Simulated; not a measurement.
## AlN: 5 runs along one coordinate

System: AlN (C2/m, 4 atoms in the cell).
Method: DFT LDA, scalar-relativistic, plane waves, PAW, no spin polarisation.

The 5 runs differ only in the geometry, by a shift of atoms along one path in a fixed cell. The shift s is measured from run 3: N4 moves along the Cartesian direction (−0.64, 0.77, 0.00), and Al1, Al2 and N3 with it in fixed proportion. The structure derives from a Materials Project entry.

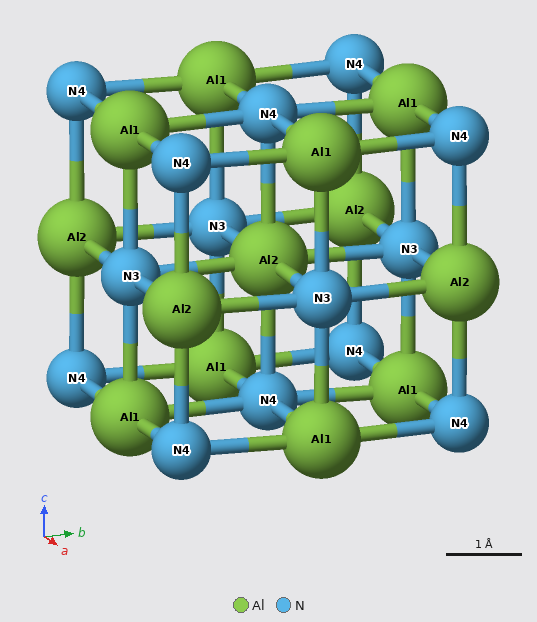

Figure 1. The structure of run 3 (ball-and-stick view of the cell 2 times as large as that of the calculation, set on its symmetry axes, seen slightly off an axis; atoms are numbered from 1 in the order of the input).

**Input of run 3**
```yaml
crystal:
  lattice:
    - [0.0, -2.0055201245, -2.0055201245]
    - [0.0, 2.0055201245, -2.0055201245]
    - [4.0110402489, 0.0, 0.0]
  atoms:
    - { symbol: Al, position: [0.5018870633, 0.4981129367, 0.0001107593] }
    - { symbol: Al, position: [-0.0018870633, 0.0018870633, 0.4998892407] }
    - { symbol: "N", position: [0.5088755031, 0.4911244969, 0.4926203682] }
    - { symbol: "N", position: [-0.0088755031, 1.0088755031, 0.0073796318] }
basis:
  ecutwfc: 520.0
kpoints:
  mp_grid: { grid: [8, 8, 6] }
hamiltonian:
  xc: lda
scf:
  occupations: { method: gaussian, width: 0.05 }
output:
  forces: true
  stress: true
  eigenvalues: true
```

Command:
```bash
dft run input.yaml --threads 1 --pin off --max-ram 2048MiB --backend cpu --events-out ev --progress --plain --runs-dir out
```

Run 2 differs from it as follows:
```diff
-    - { symbol: Al, position: [0.5018870633, 0.4981129367, 0.0001107593] }
-    - { symbol: Al, position: [-0.0018870633, 0.0018870633, 0.4998892407] }
-    - { symbol: "N", position: [0.5088755031, 0.4911244969, 0.4926203682] }
-    - { symbol: "N", position: [-0.0088755031, 1.0088755031, 0.0073796318] }
+    - { symbol: Al, position: [0.5009435316, 0.4990564684, 0.0001661389] }
+    - { symbol: Al, position: [-0.0009435316, 0.0009435316, 0.4998338611] }
+    - { symbol: "N", position: [0.5044377515, 0.4955622485, 0.4889305524] }
+    - { symbol: "N", position: [-0.0044377515, 1.0044377515, 0.0110694476] }
```

**Results, with one run withheld**

| run | shift s of N4 (Å) | free energy per atom, from the lowest run given (meV) | pressure (GPa) | gap on the mesh (eV) | force along the path (eV/Å) |
| --- | --- | --- | --- | --- | --- |
| 1 | −0.0463 | 12.17 | 0.97 | 4.67 | 2.100 |
| 2 | −0.0231 | ? | ? | ? | ? |
| 3 | 0.0000 | 0.00 | 0.62 | 4.67 | 0.001 |
| 4 | 0.0231 | 3.06 | 0.92 | 4.64 | −1.060 |
| 5 | 0.0463 | 12.31 | 1.54 | 4.59 | −2.143 |

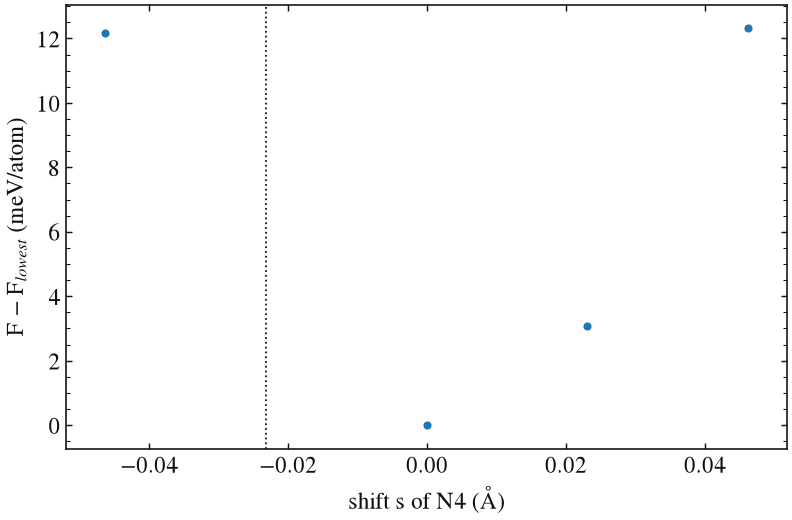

Figure 2. Free energy per atom of the runs given; the dotted line marks run 2.

What should run 2 give?

A quadratic polynomial in the coordinate, fitted to the 4 runs given, misses them by at most 0.01 meV per atom. With x = s − 0.0058, it reads F = 0.19109 + 67.72 x + 5713.5 x² (meV per atom). At run 2 it gives 3.01 meV per atom, and the run itself gives 3.05. The slope of the fit gives a force −dF/ds of 1.050 eV/Å along the path (summed over the atoms that move), and the printed forces give 1.052 eV/Å. The fit has its minimum at s = −0.0001 Å. The gap on the mesh lies between 4.59 eV (run 5) and 4.68 eV (run 2); run 2 has 4.68 eV. These are gaps of this functional on this mesh, which can miss the band edges; they aren't the measured gap.

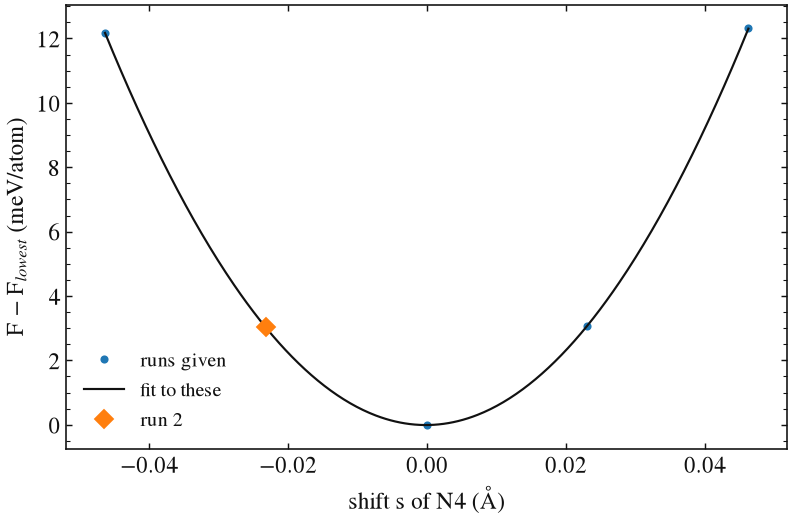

Figure 3. The fit and the withheld run.

**Output, shortened to warnings, some set-up lines, iterations and results (run 2)**
```
Basis set: ecut = 520 eV, 855 PW (Γ)
Symmetry: 4 space group operations
k-points: 114 of 384
Initial density: superposition of atomic densities (neutral atoms: chi_scale 0, normalization atom), corrected by the library's trained network
[...]
SCF iter   1: F=—  HF=-1779.288289 eV  |F-HF|=—  |Δ(HF+E_count)|=         —  Δρ=1.01e-2  dr2=3.15e-2  ethr=1.77e-3  ⟨swp⟩=6.0  Hψ=9164  notcnv=0
SCF iter   2: F=—  HF=-1779.278829 eV  |F-HF|=—  |Δ(HF+E_count)|=   9.46e-3  Δρ=4.79e-3  dr2=3.22e-3  ethr=1.97e-4  ⟨swp⟩=2.7  Hψ=3430  notcnv=0
SCF iter   3: F=—  HF=-1779.277722 eV  |F-HF|=—  |Δ(HF+E_count)|=   1.11e-3  Δρ=1.76e-3  dr2=3.47e-4  ethr=2.01e-5  ⟨swp⟩=2.0  Hψ=2223  notcnv=0
SCF iter   4: F=—  HF=-1779.277564 eV  |F-HF|=—  |Δ(HF+E_count)|=   1.59e-4  Δρ=2.39e-4  dr2=9.99e-6  ethr=2.17e-6  ⟨swp⟩=2.0  Hψ=2105  notcnv=0
SCF iter   5: F=—  HF=-1779.277560 eV  |F-HF|=—  |Δ(HF+E_count)|=   3.96e-6  Δρ=3.54e-5  dr2=1.05e-7  ethr=6.24e-8  ⟨swp⟩=2.8  Hψ=2351  notcnv=0
SCF iter   6: F=-1779.277560 eV  HF=-1779.277560 eV  |F-HF|=1.15e-9  |Δ(HF+E_count)|=   3.28e-8  Δρ=5.38e-6  dr2=2.60e-9  ethr=6.25e-10  ⟨swp⟩=5.2  Hψ=6716  notcnv=0
SCF 1 converged in 6 iterations: F = -1779.277560 eV  dr2 = 2.60e-9
SCF converged after 6 iterations
Free energy (F): -1779.277560 eV
Harris-Foulkes:  -1779.277560 eV  (|F-HF|=1.15e-9)
Internal energy: -1779.277560 eV  (E = F + TS)
E sigma→0 (E₀):  -1779.277560 eV
Fermi energy:    13.639259 eV
--- Per-component energies (eV) ---
  E_band       = 77.900046
  E_kinetic    = 327.150842
  E_local      = -336.469264  (includes V_loc(G=0)·N_el)
  E_nonlocal   = 113.140130
  E_hartree    = 121.604021
  E_xc         = -204.825219
  E_vxc        = -220.022791  (∫ρ·V_xc dr)
  E_paw        = -1123.700583  (= ΣΔE_a)
  E_vpaw       = -49.106939  (= ΣTr[D̂ρ^β])
  E_aug_tail   = 0.000016  (compensation charges beyond the density's cutoff)
  E_ewald      = -676.449025
  E_core_change = 0.271521  (= ΣΔE_core)
  E_smearing   = -0.000000  (= −TS)
  E_closure    = -0.000000  (closes the sum)
  Σ components = -1779.277560   (vs F -1779.277560, Δ=0.00e0)
--- Forces (eV/Å), atoms counted from 1 ---
  atom   1  Al    -0.04103941     0.12701538     0.00000000
  atom   2  Al     0.04103941    -0.12701538     0.00000000
  atom   3  N      1.22675162     0.30960902     0.00000000
  atom   4  N     -1.22675162    -0.30960902     0.00000000
  max |Σ_I F_I| component: 0.00e0 eV/Å
--- Stress (GPa, compression-positive) ---
        1.116662       0.140945       0.000000
        0.140945       0.553826       0.000000
        0.000000       0.000000       0.240874
  P = ⅓ Tr σ = 0.6371 GPa (6.371 kbar)
```

Cost: 5 timed runs behind this (LDA single point; inputs of 4 atoms) took 3.7 to 6.6 s of wall time each (median 6.4 s), on one thread of Arm Neoverse N1. The hosts were shared, and the program was a development build.
